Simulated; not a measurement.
# CoO (P3m1): further runs

One crystal, CoO, is run at these levels: PBE; tasks: single point.

Everything below comes from runs of the program. Logs are shortened: lines on timing, memory, paths and dates and some standing lists are left out, and cuts for length are marked.

## Step 1: Starting point

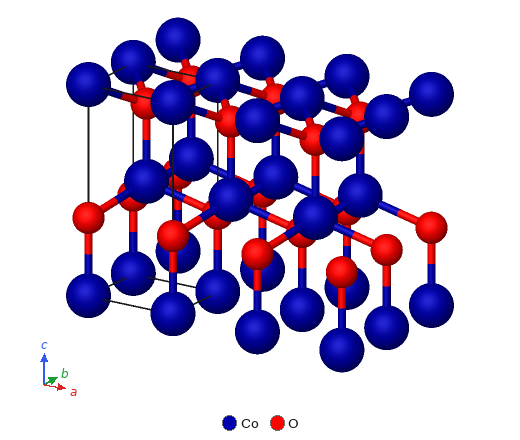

The structure, seen slightly off an axis (cobalt blue, oxygen red).

Measurements of this composition are mostly on another form, of space group No. 225.

## Step 2: Single point, PBE

input.yaml

```yaml
crystal:
  lattice:
    - [3.1976457435, 0.0, 0.0]
    - [-1.5988228718, 2.7692424462, 0.0]
    - [0.0, 0.0, 5.22870971]
  atoms:
    - { symbol: Co, position: [0.3333333333, 0.6666666667, 0.50336241] }
    - { symbol: Co, position: [0.0, 0.0, 0.00347414] }
    - { symbol: O, position: [0.3333333333, 0.6666666667, 0.8715556] }
    - { symbol: O, position: [0.0, 0.0, 0.37160885] }
hamiltonian:
  xc: pbe
  pseudopotentials: { kind: paw }
kpoints:
  mp_grid: { grid: [10, 10, 5] }
scf:
  occupations: { method: fermi_dirac, width: 0.05 }
output:
  forces: true
  stress: true
  eigenvalues: true
```

Potentials or basis: built-in PAW.

Run with:

```bash
dft run input.yaml --threads 2 --pin off --max-ram 5632MiB --backend cpu --events-out ev --progress --plain --runs-dir out
```

Output:

```text
Warning: RAYON_NUM_THREADS=2 ignored (pool sized by the plan → 2); use --threads N
Engine: dft, x86_64-unknown-linux-gnu
Pseudopotentials: kind: paw
Pseudopotential: Co, paw, valence charge 17, recommended cutoff 420 eV (normal), Co.paw
Pseudopotential: O, paw, valence charge 6, recommended cutoff 420 eV (normal), O.paw
Functional definition: PBE
  parameter kappa = 0.804
  parameter beta = 0.06672455060314922
  exchange = pbe_x(kappa = kappa, mu = beta*pi^2/3)
  correlation = pbe_c(beta = beta)
Crystal: 4 atoms, lattice volume = 46.301 Å³
Basis set: ecut = 420 eV, 917 PW (Γ), exchange–correlation on 48×48×72 points (8 copies of the dense FFT grid, shifted against one another)
Bands: 28, of which v1, the nominal top of the filled ones, is band 23 counted from 1 (22 counted from 0)
Symmetry: 6 space group operations
Space group: P3m1 (ITA 156), of the structure as read, at distance tolerance 3.6e-5 Å
k-points: 58 of 500 (time reversal used)
Non-local potential: Co, projectors of the file, l = 0: 3, l = 1: 2, l = 2: 3, l = 3: 1
Non-local potential: O, projectors of the file, l = 0: 2, l = 1: 2, l = 2: 1
PAW form: soft (Blöchl's): semilocal exchange-correlation on the pseudo side does not see the compensation charge
PAW one-centre angular grid: Co, 590 points (default); XC on 64 Gauss nodes
PAW one-centre angular grid: O, 110 points (default); XC on 64 Gauss nodes
Initial density: superposition of atomic densities (neutral atoms: chi_scale 0, normalization atom), corrected by the library's trained network
Initial wavefunctions: pseudopotential atomic-orbital guess
Functional: x = pbe(κ = 0.804, μ = 0.2195149727645171), c = pbe(β = 0.06672455060314922)
SCF iter   1: F=—  HF=-11383.907837 eV  |F-HF|=—  |Δ(HF+E_count)|=         —  Δρ=1.05e-2  dr2=1.33e-2  ethr=1.77e-3  ⟨swp⟩=6.0  Hψ=5931  notcnv=0
preconditioner: auto → LDOS  [metal: Δε(μ)=0.022 eV  Ē_g=7.832 eV  σ=0.050 eV  W_gap=0.11  n_scr=22 (ndim 8)  ℏωp=29.9 eV  f_vac=0.033  D(μ)=6.41/eV (n_scr^D=98)  β→1.0]
SCF iter   2: F=—  HF=-11383.915262 eV  |F-HF|=—  |Δ(HF+E_count)|=   7.43e-3  Δρ=1.58e-2  dr2=2.63e-2  ethr=2.89e-5  ⟨swp⟩=2.0  Hψ=3712  notcnv=0
SCF iter   3: F=—  HF=-11383.905047 eV  |F-HF|=—  |Δ(HF+E_count)|=   1.02e-2  Δρ=2.07e-3  dr2=8.90e-4  ethr=2.89e-5  ⟨swp⟩=2.6  Hψ=2831  notcnv=0
SCF iter   4: F=—  HF=-11383.904917 eV  |F-HF|=—  |Δ(HF+E_count)|=   1.30e-4  Δρ=9.45e-4  dr2=2.64e-4  ethr=1.93e-6  ⟨swp⟩=2.0  Hψ=2314  notcnv=0
SCF iter   5: F=—  HF=-11383.904882 eV  |F-HF|=—  |Δ(HF+E_count)|=   3.42e-5  Δρ=3.02e-4  dr2=2.71e-5  ethr=5.74e-7  ⟨swp⟩=2.7  Hψ=2818  notcnv=0
SCF iter   6: F=—  HF=-11383.905009 eV  |F-HF|=—  |Δ(HF+E_count)|=   1.26e-4  Δρ=1.00e-4  dr2=3.90e-6  ethr=5.88e-8  ⟨swp⟩=2.0  Hψ=2371  notcnv=0
SCF iter   7: F=-11383.905008 eV  HF=-11383.905009 eV  |F-HF|=2.24e-8  |Δ(HF+E_count)|=   1.04e-7  Δρ=1.29e-5  dr2=5.71e-8  ethr=2.17e-10  ⟨swp⟩=3.8  Hψ=7030  notcnv=0
SCF 1 converged in 7 iterations: F = -11383.905008 eV  dr2 = 5.71e-8
SCF converged after 7 iterations
Free energy (F): -11383.905008 eV
Harris-Foulkes:  -11383.905009 eV  (|F-HF|=2.24e-8)
Internal energy: -11383.852423 eV  (E = F + TS)
E sigma→0 (E₀):  -11383.878716 eV
Entropy (-TS):   -0.052585 eV (-13.146 meV/atom)
Fermi energy:    10.942386 eV
--- Per-component energies (eV) ---
  E_band       = -738.782573
  E_kinetic    = 1238.335209
  E_local      = -7801.108332  (includes V_loc(G=0)·N_el)
  E_nonlocal   = 1023.366444
  E_hartree    = 3222.120159
  E_xc         = -456.951296
  E_vxc        = -587.177682  (∫ρ·V_xc dr)
  E_paw        = -3351.302915  (= ΣΔE_a)
  E_vpaw       = -1056.435773  (= ΣTr[D̂ρ^β])
  E_aug_tail   = 0.005106  (compensation charges beyond the density's cutoff)
  E_ewald      = -5258.316798
  E_smearing   = -0.052585  (= −TS)
  E_closure    = -0.000000  (closes the sum)
  Σ components = -11383.905008   (vs F -11383.905008, Δ=0.00e0)
--- Forces (eV/Å), atoms counted from 1 ---
  atom   1  Co    -0.00000000    -0.00000000    -0.07789082
  atom   2  Co     0.00000000    -0.00000000    -0.08027292
  atom   3  O     -0.00000000     0.00000000     0.07835998
  atom   4  O      0.00000000    -0.00000000     0.07989388
  max |Σ_I F_I| component: 9.01e-5 eV/Å
--- Stress (GPa, compression-positive) ---
      -17.464848       0.000000       0.000000
        0.000000     -17.464848      -0.000000
        0.000000      -0.000000      -9.570041
  P = ⅓ Tr σ = -14.8332 GPa (-148.332 kbar)
--- Band table (eV; the first three rows and the last of 58) ---
  k-point 0: bands = ["-83.9775", "-83.9758", "-47.3116", "-47.2936", "-47.2936", "-47.2899", "-47.2899", "-47.2890", "-9.3290", "-8.7144", "3.8212", "5.0803", "5.2275", "5.2275", "5.4728", "5.4728", "9.5204", "9.5204", "9.9069", "10.0081", "10.0081", "11.1466", "11.3280", "11.3280", "12.1611", "12.2423", "12.2423", "16.5349"]
  k-point 1: bands = ["-83.9773", "-83.9760", "-47.3095", "-47.2932", "-47.2932", "-47.2912", "-47.2903", "-47.2903", "-9.2715", "-8.7742", "3.8764", "4.8761", "5.2439", "5.2439", "5.4415", "5.4415", "9.5803", "9.5803", "9.9844", "9.9844", "10.1369", "11.3099", "11.3993", "11.3993", "12.1477", "12.1477", "12.2950", "15.6822"]
  k-point 2: bands = ["-83.9769", "-83.9764", "-47.3038", "-47.2968", "-47.2923", "-47.2923", "-47.2911", "-47.2911", "-9.1198", "-8.9297", "4.0779", "4.4493", "5.2934", "5.2934", "5.3689", "5.3689", "9.7291", "9.7291", "9.8889", "9.8889", "10.6745", "11.1859", "11.6121", "11.6121", "11.9028", "11.9028", "13.0906", "14.3527"]
  k-point 57: bands = ["-83.9756", "-83.9753", "-47.3091", "-47.3086", "-47.3025", "-47.3007", "-47.2948", "-47.2941", "-8.6038", "-8.5807", "4.2698", "4.2805", "4.7683", "4.7761", "5.6955", "5.7105", "9.3160", "9.4515", "9.9407", "9.9502", "10.3181", "10.3258", "10.5649", "10.6248", "11.0886", "11.1493", "17.8528", "18.0914"]
```

Run time: 3.4 s. Hardware: 2 threads of Intel Xeon Platinum 8259CL at 2.50GHz (Skylake/Cascade Lake), shared host; peak memory 0.39 GiB.

Results:

```
Free energy            : -11383.9050 eV
Pressure               : -14.8 GPa
Largest force          : 0.080 eV/Å
Band gap on the k mesh : none (metal or under the smearing width)
```

Forces on the atoms (eV/Å):
```
Co   0.000  0.000 -0.078
Co   0.000  0.000 -0.080
O    0.000  0.000  0.078
O    0.000  0.000  0.080
```

Levels at points of the mesh, in eV from the Fermi level:
```csv
k point,band 20,band 21,band 22,band 23,band 24,band 25,band 26,band 27
"(0.00, 0.00, 0.00)",-0.93,-0.93,0.20,0.39,0.39,1.22,1.30,1.30
"(0.00, -0.50, 0.00)",-0.95,-0.94,-0.80,-0.47,-0.34,0.49,0.57,5.81
```

Caveat: the pressure holds a Pulay correction of +0.6 GPa for the finite cutoff; the run has no spin polarisation, though such a crystal can be magnetic; semilocal functionals often make such compounds metallic where correlation or magnetic order opens a gap, which also shifts bond lengths.

## Step 3: Single point, PBE, collinear spin, ferromagnetic start

Edit input.yaml of step 2 so:

```diff
@@ -6,4 +6,4 @@
   atoms:
-    - { symbol: Co, position: [0.3333333333, 0.6666666667, 0.50336241] }
-    - { symbol: Co, position: [0.0, 0.0, 0.00347414] }
+    - { symbol: Co, position: [0.3333333333, 0.6666666667, 0.50336241], spin: 2.0 }
+    - { symbol: Co, position: [0.0, 0.0, 0.00347414], spin: 2.0 }
     - { symbol: O, position: [0.3333333333, 0.6666666667, 0.8715556] }
@@ -13,2 +13,4 @@
   pseudopotentials: { kind: paw }
+magnetization:
+  spin_polarized: true
 kpoints:
```

Potentials or basis: built-in PAW.

Run with:

```bash
dft run input.yaml --threads 2 --pin off --max-ram 5632MiB --backend cpu --events-out ev --progress --plain --runs-dir out
```

Output:

```text
Warning: RAYON_NUM_THREADS=2 ignored (pool sized by the plan → 2); use --threads N
Engine: dft, x86_64-unknown-linux-gnu
Pseudopotentials: kind: paw
Pseudopotential: Co, paw, valence charge 17, recommended cutoff 420 eV (normal), Co.paw
Pseudopotential: O, paw, valence charge 6, recommended cutoff 420 eV (normal), O.paw
Functional definition: PBE
  parameter kappa = 0.804
  parameter beta = 0.06672455060314922
  exchange = pbe_x(kappa = kappa, mu = beta*pi^2/3)
  correlation = pbe_c(beta = beta)
Crystal: 4 atoms, lattice volume = 46.301 Å³
Basis set: ecut = 420 eV, 917 PW (Γ), exchange–correlation on 48×48×72 points (8 copies of the dense FFT grid, shifted against one another)
Bands: 30, of which v1, the nominal top of the filled ones, is band 23 counted from 1 (22 counted from 0)
Symmetry: 6 space group operations
Space group: P3m1 (ITA 156), of the structure as read, at distance tolerance 3.6e-5 Å
Magnetic group: BNS 156.49 (UNI 1279), of the structure as read, at distance tolerance 3.6e-5 Å
k-points: 58 of 500 (time reversal used)
Non-local potential: Co, projectors of the file, l = 0: 3, l = 1: 2, l = 2: 3, l = 3: 1
Non-local potential: O, projectors of the file, l = 0: 2, l = 1: 2, l = 2: 1
PAW form: soft (Blöchl's): semilocal exchange-correlation on the pseudo side does not see the compensation charge
PAW one-centre angular grid: Co, 590 points (default); XC on 64 Gauss nodes
PAW one-centre angular grid: O, 110 points (default); XC on 64 Gauss nodes
Initial density: superposition of atomic densities (chi_scale 0.1, normalization cell, long waves kept (reshape's long-wave potential 0.00 eV rms))
Starting moments: Σ|m| = 4 μB on 2 of 4 sites
Initial wavefunctions: pseudopotential atomic-orbital guess
Functional: x = pbe(κ = 0.804, μ = 0.2195149727645171), c = pbe(β = 0.06672455060314922)
SCF iter   1: F=—  HF=-11382.762522 eV  |F-HF|=—  |Δ(HF+E_count)|=         —  Δρ=1.13e-1 (↑1.13e-1 ↓7.23e-2)  dr2=9.91e0  dr2_m=7.54e-1  M=4.708 μB ∫|m|=4.708 μB  β_m=0.30  ethr=3.10e-3  ⟨swp⟩=5.7  Hψ=12628  notcnv=0
Mixer restart at iter 1: flushing history
preconditioner: auto → Kerker (q_TF=auto, 2.725 Å⁻¹)  [metal: Δε(μ)=0.005 eV  Ē_g=9.709 eV  σ=0.050 eV  W_gap=0.03  n_scr=22 (ndim 8)  ℏωp=29.9 eV  f_vac=0.000  D(μ)=6.29/eV (n_scr^D=98)]
spin=Collinear: Kerker preconditioning applied to the charge; magnetization (m = ρ↑ − ρ↓) channel mixes plain (no charge-response kernel on spin).
SCF iter   2: F=—  HF=-11384.124443 eV  |F-HF|=—  |Δ(HF+E_count)|=    1.36e0  Δρ=8.13e-2 (↑8.13e-2 ↓5.59e-2)  dr2=1.50e0  dr2_m=1.69e0  M=5.523 μB ∫|m|=5.523 μB  β_m=0.43  ethr=3.10e-3  ⟨swp⟩=2.9  Hψ=8369  notcnv=0  defer=55
[... 32 lines left out ...]
Per-site moments (μB) at R_I (Å): [(2.1336326163882338, 0.7941348144299109), (-2.133616294785708, 0.7940086822655766), (-0.15408440223152567, 0.7941348144299109), (0.15396502560729353, 0.7940086822655766)]
Free energy (F): -11384.899330 eV
Harris-Foulkes:  -11384.899330 eV  (|F-HF|=4.06e-9)
Internal energy: -11384.887197 eV  (E = F + TS)
E sigma→0 (E₀):  -11384.893263 eV
Entropy (-TS):   -0.012132 eV (-3.033 meV/atom)
Fermi energy:    11.136748 eV
--- Per-component energies (eV) ---
  E_band       = -739.716790
  E_kinetic    = 1238.334171
  E_local      = -7801.260164  (includes V_loc(G=0)·N_el)
  E_nonlocal   = 1026.099531
  E_hartree    = 3221.529958
  E_xc         = -457.451902
  E_vxc        = -587.768417  (∫ρ·V_xc dr)
  E_paw        = -3353.827191  (= ΣΔE_a)
  E_vpaw       = -1058.187711  (= ΣTr[D̂ρ^β])
  E_aug_tail   = 0.005199  (compensation charges beyond the density's cutoff)
  E_ewald      = -5258.316798
  E_smearing   = -0.012132  (= −TS)
  E_closure    = -0.000000  (closes the sum)
  Σ components = -11384.899330   (vs F -11384.899330, Δ=0.00e0)
--- Forces (eV/Å), atoms counted from 1 ---
  atom   1  Co     0.00000000    -0.00000000     0.17275868
  atom   2  Co     0.00000000     0.00000000     0.16583044
  atom   3  O     -0.00000000     0.00000000    -0.16855587
  atom   4  O      0.00000000    -0.00000000    -0.17002355
  max |Σ_I F_I| component: 9.69e-6 eV/Å
--- Stress (GPa, compression-positive) ---
       -0.904536      -0.000000       0.000000
       -0.000000      -0.904536       0.000000
        0.000000       0.000000      -0.085388
  P = ⅓ Tr σ = -0.6315 GPa (-6.315 kbar)
--- Band table (eV; the first three rows and the last of 116) ---
  k-point 0 ↑: bands = ["-85.4630", "-82.7143", "-48.9151", "-48.6691", "-48.6691", "-46.1668", "-46.0126", "-46.0126", "-8.8590", "-8.1573", "4.1138", "5.1728", "5.1728", "5.2495", "6.1314", "6.1314", "8.9189", "8.9189", "9.3936", "10.0774", "10.0774", "11.0290", "11.0290", "11.2900", "12.7717", "13.2355", "13.2355", "16.6242", "18.3463", "24.7394"]
  k-point 1 ↑: bands = ["-85.4630", "-82.7143", "-48.9151", "-48.6691", "-48.6691", "-46.1667", "-46.0126", "-46.0126", "-8.8043", "-8.2148", "4.1411", "5.0847", "5.1728", "5.1728", "6.1120", "6.1120", "8.9529", "8.9529", "9.5035", "10.0903", "10.0903", "11.0404", "11.0404", "11.6248", "12.8388", "13.1938", "13.1938", "15.8544", "19.0968", "23.9065"]
  k-point 2 ↑: bands = ["-85.4630", "-82.7143", "-48.9151", "-48.6691", "-48.6691", "-46.1668", "-46.0126", "-46.0126", "-8.6796", "-8.3441", "4.2464", "4.7662", "5.1732", "5.1732", "6.0816", "6.0816", "9.0098", "9.0098", "9.7121", "10.1049", "10.1049", "11.0665", "11.0665", "12.0589", "13.1230", "13.1230", "13.3473", "14.6147", "20.4059", "22.0600"]
  k-point 57 ↓: bands = ["-85.4619", "-82.7131", "-48.9144", "-48.6809", "-48.6773", "-46.1644", "-46.0274", "-46.0231", "-8.1920", "-7.9157", "4.5205", "4.6470", "4.9242", "5.2681", "5.8373", "6.1948", "8.1842", "8.8711", "9.3409", "9.5471", "9.7650", "10.5022", "10.7456", "11.2439", "12.0538", "12.2592", "17.8239", "18.4077", "19.2712", "19.5819"]
```

It took 24 s on 2 threads of Intel Xeon Platinum 8259CL at 2.50GHz (Skylake/Cascade Lake), shared host; peak memory 0.51 GiB.

What came out:

| Property | Result |
| --- | --- |
| Free energy | -11384.8993 eV |
| Pressure | -0.6 GPa |
| Largest force | 0.173 eV/Å |
| Net moment | 0.00 μB per cell |
| Absolute moment | 5.10 μB per cell |
| Site moments | Co +2.13, -2.13; O -0.15, +0.15 μB |

Forces on the atoms (eV/Å):
```
Co   0.000  0.000  0.173
Co   0.000  0.000  0.166
O    0.000  0.000 -0.169
O    0.000  0.000 -0.170
```

Levels at points of the mesh, in eV from the Fermi level:
Spin up:
```tsv
k point	band 19	band 20	band 21	band 22	band 23	band 24	band 25	band 26	band 27	band 28
(0.00, 0.00, 0.00)	-1.74	-1.06	-1.06	-0.11	-0.11	0.15	1.63	2.10	2.10	5.49
(0.00, -0.50, 0.00)	-1.99	-1.86	-1.45	-0.39	-0.14	0.08	0.83	1.35	5.72	6.09
```
Spin down:
| k point | band 20 | band 21 | band 22 | band 23 | band 24 | band 25 | band 26 | band 27 |
| --- | --- | --- | --- | --- | --- | --- | --- | --- |
| (0.00, 0.00, 0.00) | -1.06 | -1.06 | -0.11 | -0.11 | 0.15 | 1.63 | 2.10 | 2.10 |
| (0.00, -0.50, 0.00) | -1.86 | -1.45 | -0.39 | -0.14 | 0.08 | 0.83 | 1.35 | 5.72 |

Caveat: the pressure holds a Pulay correction of +0.7 GPa for the finite cutoff; the starting moments weren't kept.
